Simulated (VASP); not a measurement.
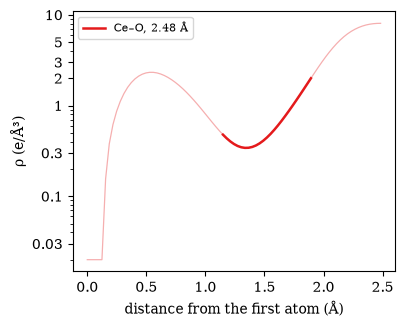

Figure. CeO. Valence electron density along straight lines between neighbouring atoms. Thin, pale parts lie inside the atomic spheres.

Space group Fm-3m; a cell that goes back to a database of computed crystals (as listed there, or changed since), not necessarily the ambient phase; spin-polarised.

The calculation used Kohn-Sham DFT of a periodic cell, PBE, VASP PAW PBE potentials, recommended in VASP.

Core electrons are frozen (PAW), and the valence fields are smoothed inside the atomic spheres.

**What can be read from the curves?**

Ce–O (2.48 Å): the density is about 0.38 e/Å³ at the midpoint.

Timing: the PBE single point behind this (2 atoms in its input) took 2.2 min of wall time on one MPI rank of AMD EPYC 7R43 (Zen 3). The host was shared with other jobs, which can slow a run.
